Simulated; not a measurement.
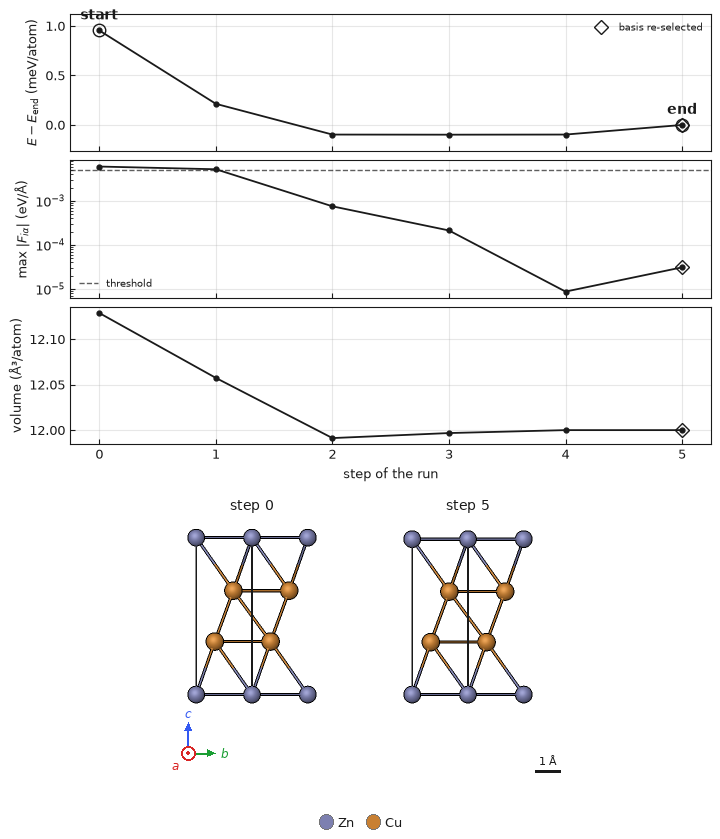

First and last geometry of a relaxation of solid ZnCu2 (set up in P-3m1), with the history of the run. Style: ball-and-stick. Shown: the cell of the calculation, repeated 1 × 2 × 1 with one cell outlined, along the a axis.

These are results of an electronic-structure code, DFT PBEsol, scalar-relativistic, plane waves, PAW, not measurements. (plane-wave cutoff 420 eV; k-point mesh 18 × 18 × 8; occupations gaussian; smearing width 0.1 eV; no spin polarisation; cell and atoms relaxed; force threshold 0.005 eV/Å; at most 80 steps)

### Did the run converge, and what did it change?

It converged. The atoms keep their places relative to the cell (all moves are under 0.005 Å). The volume changes by −1.1 %, with a = b 2.584 → 2.583 Å (0.0 %), c 6.293 → 6.232 Å (−1.0 %). Some distances before and after: Cu–Zn 2.597 → 2.578 Å, Cu–Cu 2.528 → 2.516 Å. The space group stays P-3m1 (No. 164). After 4 accepted moves (5 points after the start) the energy has fallen by 1.0 meV per atom. Largest force component: 0.006 eV/Å at the start, under 0.0001 eV/Å at the end. Pressure: −1.49 GPa at the start and 0.01 GPa at the end. At 1 point the geometry stayed and the basis and grid were re-selected for the new cell (energy shift of 0.1 meV per atom at most each time). The run took roughly 100 core-seconds on a shared host.
